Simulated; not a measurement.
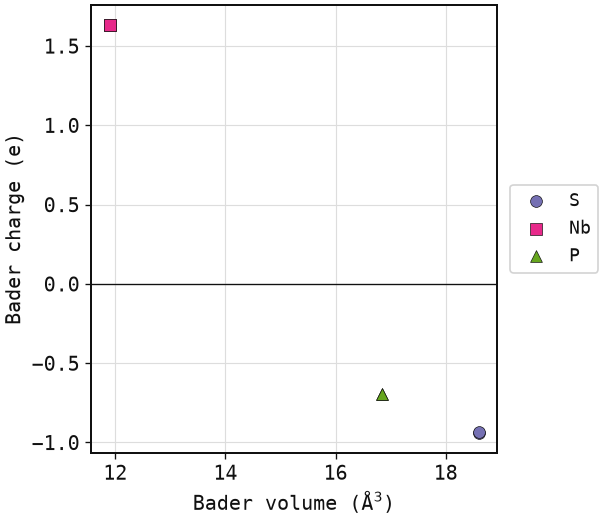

Bader charges of the atoms (positive: electrons lost), against the volumes of their basins.

The material is NbPS, space group Immm, 6 atoms in the cell.

Level of theory: DFT with r2SCAN, PAW plane waves, no spin polarisation, 8×10×6 k mesh, 500 eV cutoff, Fermi-Dirac smearing of 0.03 eV.

**What are the charges by element?**

The Bader charges are Nb +1.63 e, P −0.69 e and S −0.94 e. Summed over the cell, Nb gives up most (3.3 e) and S takes most (1.9 e).

**Which atoms take the most room?**

S has the largest basins, 18.6 Å³ on average, and Nb the smallest, 11.9 Å³.

The cell is at 5 GPa in this functional.

Cost: the run behind this (6 atoms in its input) took 3.3 min on one thread (processor not recorded). The program was a development build.
